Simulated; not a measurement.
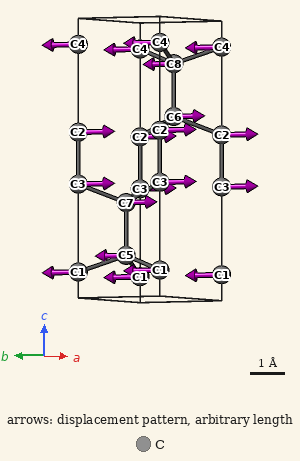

The lowest optical mode of a crystal of C, space group P6₃/mmc (No. 194), at the zone centre. The purple arrows give the relative displacements of the atoms. Style: ball-and-stick. Shown: the cell of the calculation, from a free direction.

All numbers below come from DFT PBE, scalar-relativistic, plane waves, PAW.

Input
```yaml
crystal:
  lattice:
    - [2.5180184914, 0.0, 0.0]
    - [-1.2590092457, 2.1806679808, 0.0]
    - [0.0, 0.0, 8.3045881824]
  atoms:
    - { symbol: C, position: [0.0, 0.0, 0.0929681641] }
    - { symbol: C, position: [0.0, 0.0, 0.5929681641] }
    - { symbol: C, position: [0.0, 0.0, 0.4070318359] }
    - { symbol: C, position: [0.0, 0.0, 0.9070318359] }
    - { symbol: C, position: [0.3333333333, 0.6666666667, 0.1555285626] }
    - { symbol: C, position: [0.6666666667, 0.3333333333, 0.6555285626] }
    - { symbol: C, position: [0.3333333333, 0.6666666667, 0.3444714374] }
    - { symbol: C, position: [0.6666666667, 0.3333333333, 0.8444714374] }
basis:
  ecutwfc: 420
kpoints:
  mp_grid: { grid: [12, 12, 4] }
hamiltonian:
  xc: pbe
scf:
  occupations: { method: gaussian, width: 0.05 }
output:
  eigenvalues: true
phonons:
  method: fd
  supercell: [1, 1, 1]
  amplitude: 0.02
  eigenvectors: true
  dielectric: false
```

Run as
```bash
dft run input.yaml --threads 2 --pin off --max-ram 5120MiB --backend cpu --events-out ev --progress --plain --runs-dir out
```

Frequencies are those without the non-analytic (LO–TO) term.

Question: Is the structure stable against all modes at this point?

Answer: Yes: this softest mode has a real frequency, and so have all others here. That speaks for this wave vector alone: the rest of the zone isn't judged here. This is the E₂u mode (doubly degenerate; one member of the set is drawn) at 48.3 meV, the lowest optical level, silent by symmetry (neither infrared- nor Raman-active). All motion is along b; atoms of one kind move against one another, with no net shift of any sublattice; it mainly bends the C–C bonds.

A run of the PBE phonon calculation behind this needed 73 s (wall time) on 2 threads of Intel Xeon at 2.5 GHz (Skylake/Cascade Lake), with a peak memory of 0.51 GiB. The host was shared with other jobs. The program was a development build.
